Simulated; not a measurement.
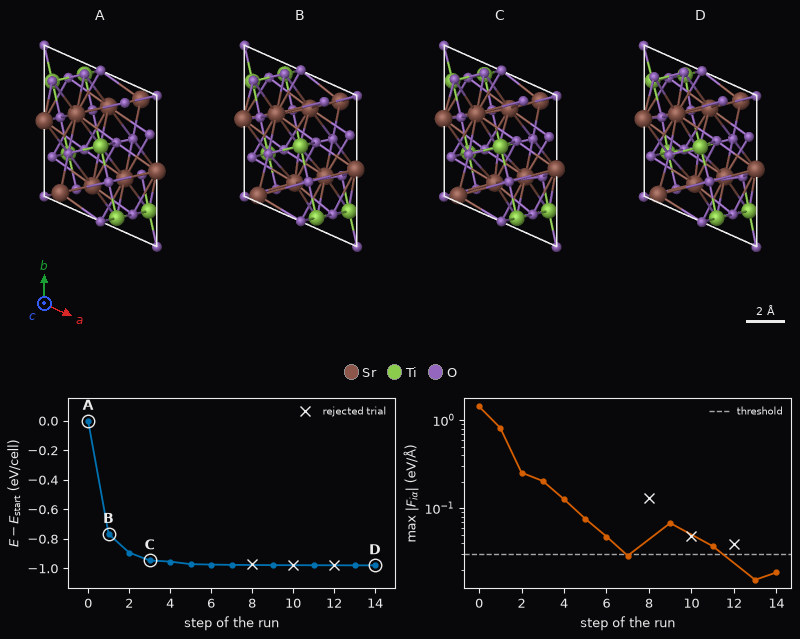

Frames of a relaxation of a defect cell of composition Sr7Ti6O21, marked on the history of the run. Style: ball-and-stick. Shown: the cell of the calculation (origin shifted), along the c axis.

Method: DFT PBEsol, scalar-relativistic, plane waves, PAW. Set-up: plane-wave cutoff 420 eV; k-point mesh 3 × 3 × 3; occupations gaussian; smearing width 0.02 eV; collinear spin; atoms relaxed in a fixed cell; force threshold 0.03 eV/Å; at most 40 steps.

Q: What happens along the run?

A: After 11 accepted moves (14 points after the start) the energy has fallen by 0.979 eV per cell of the calculation. Largest force component: 1.4 eV/Å at the start, 0.019 eV/Å at the end. The line search rejected the trial steps at points 8, 10, 12 of the run, counted from 0. The forces were under the threshold at step 7 (counted from 0), but the run went on from there. The largest move is that of an O atom, 0.26 Å along [−1 −2 −1]. Largest moves by element: O 0.26 Å, Sr 0.16 Å, Ti 0.06 Å. The cell stays as it was. Near-neighbour distances that change, for instance: O–Sr 2.819 → 2.532 Å, O–Sr 2.774 → 2.488 Å, O–Sr 2.742 → 2.483 Å, O–Sr 2.734 → 2.496 Å. Among the angles between lasting bonds that change: Sr–O–Ti 89.6° → 102.8°, Sr–O–Ti 88.1° → 99.3°, Sr–O–Ti 90.2° → 101.3°. The run took 12 min on 8 threads of Arm Neoverse V2, on a shared host, peak memory 3.5 GiB. From step 0 to 1: Sr atoms move most (0.20 Å), energy −0.767 eV per cell of the calculation. From step 1 to 3: an O atom moves most (0.12 Å), energy −0.179 eV per cell of the calculation. From step 3 to 14: an O atom moves most (0.13 Å), energy −33.2 meV per cell of the calculation.

| step | E − E(0), meV/atom | largest force component, eV/Å | note |
| --- | --- | --- | --- |
| 0 | 0.00 | 1.4316 |  |
| 1 | -22.55 | 0.8173 |  |
| 2 | -26.24 | 0.2534 |  |
| 3 | -27.82 | 0.2038 |  |
| 4 | -28.04 | 0.1265 |  |
| 5 | -28.55 | 0.0760 |  |
| 6 | -28.64 | 0.0477 |  |
| 7 | -28.70 | 0.0289 |  |
| 8 | -28.56 | 0.1301 | rejected |
| 9 | -28.76 | 0.0678 |  |
| 10 | -28.76 | 0.0486 | rejected |
| 11 | -28.77 | 0.0371 |  |
| 12 | -28.77 | 0.0392 | rejected |
| 13 | -28.79 | 0.0154 |  |
| 14 | -28.79 | 0.0186 |  |

Limits of the set-up: the periodic images lie only 6.7 Å apart, so the values are limited by the cell's size.
